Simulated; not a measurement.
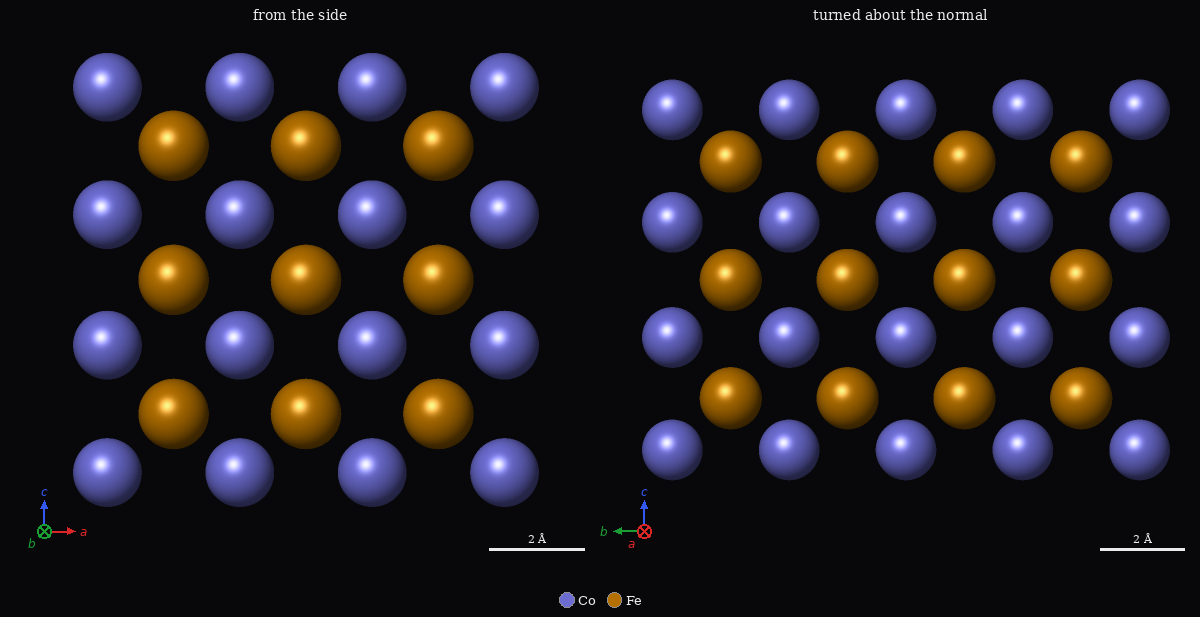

A spheres-only picture of a periodic slab, seen from the side and turned about the normal. The surface normal points up in side views; the vacuum is left out. 3×4 cells are drawn in the plane, with atoms at the edges repeated.

The cell holds 3 Fe, 4 Co. The slab was cut from bulk FeCo (Pm-3m).

### How is each face terminated?

The top face ends in Co, the bottom face in Co. The two faces are alike.

### How far apart are the outermost atoms along the normal?

About 8 Å from the lowest to the highest atom.

### State the number of planes and their content from above.

Seven planes: Co / Fe / Co / Fe / Co / Fe / Co.

### Give the Miller indices of the face.

(1 0 0).

Provenance: a structure as deposited in the Crystallography Open Database, from which, or from its relaxed cell, a slab was cut. The atoms were relaxed in a fixed cell with the program, DFT PBEsol, scalar-relativistic, plane waves, PAW.

Timing: the PBEsol relaxation behind this (7 atoms in its input) took 1.8 min of wall time on 2 threads of Intel Xeon 6975P-C (Granite Rapids), with a peak memory of 0.91 GiB. The host was shared, so the time is rough. The program was a development build.
